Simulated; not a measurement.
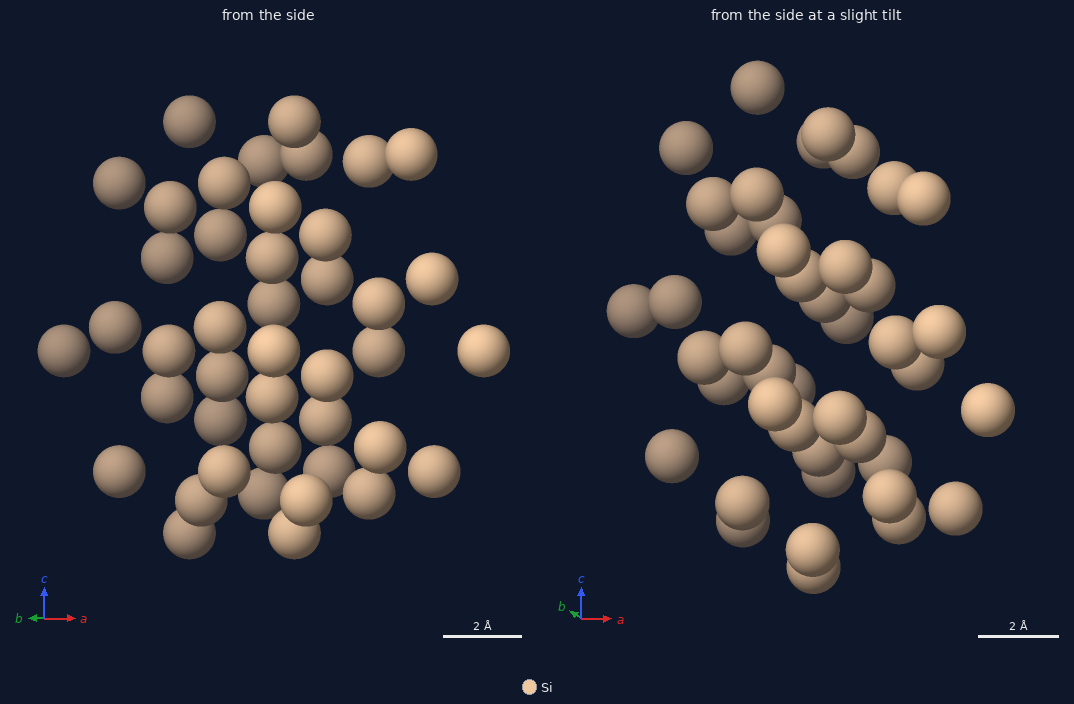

A spheres-only picture of a periodic slab, seen from the side and from the side at a slight tilt. The surface normal points up in side views; the vacuum is left out. 1×2 cells are drawn in the plane, with atoms at the edges repeated.

The cell holds 19 Si. The slab was cut from bulk Si (Fd-3m).

How thick is it?

About 11 Å from the lowest to the highest atom.

On which plane does the slab lie?

(2 1 0).

The numbers come from DFT PBEsol, scalar-relativistic, plane waves, PAW, using a cutoff energy of 420 eV, a 7×6×1 sampling of the Brillouin zone, Gaussian smearing of 0.05 eV, no spin polarisation.

Estimate the work function for the two faces.

4.80 eV on both faces.

The structure comes from a structure based on an entry of the Crystallography Open Database, from which, or from its relaxed cell, a slab was cut. The atoms were relaxed in a fixed cell with the program, DFT PBEsol, scalar-relativistic, plane waves, PAW.

Cost: the PBEsol relaxation behind this (19 atoms in its input) took 6.8 min of wall time on 2 threads of Intel Xeon Platinum 8488C (Sapphire Rapids), with a peak memory of 1.6 GiB. The host was shared, and the program was a development build.
